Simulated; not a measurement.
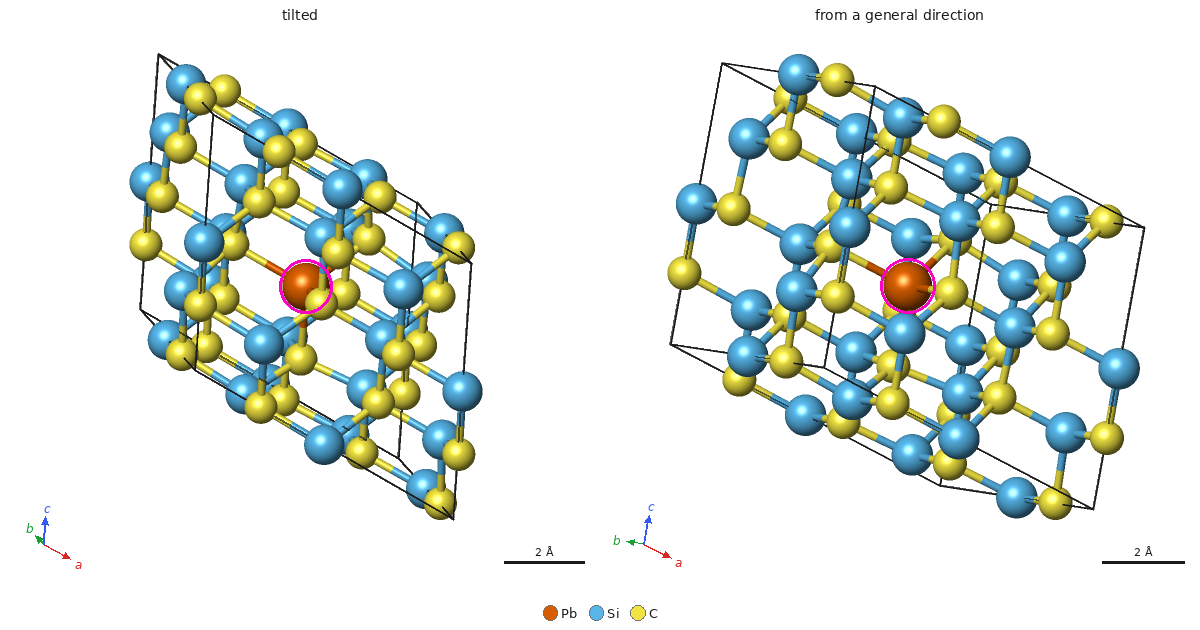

Drawn in the ball-and-stick manner and seen slightly off an axis and from a general direction. The supercell is drawn as a box. The host is SiC, in a cell of 32 sites, and the cell is neutral. A ring marks the defect's site.

Name the defect and give its surroundings.

Lead on a silicon site (a substitutional impurity). It is bonded to four C in a tetrahedral arrangement at about 2.1 Å.

The atoms were relaxed in the host's cell with the program, DFT PBEsol, scalar-relativistic, plane waves, PAW.

Run time: the PBEsol relaxation behind this (32 atoms in its input) needed 10 s of wall time on 8 threads of Arm Neoverse V1, with a peak memory of 0.71 GiB. The machine was shared, and the program was a development build.
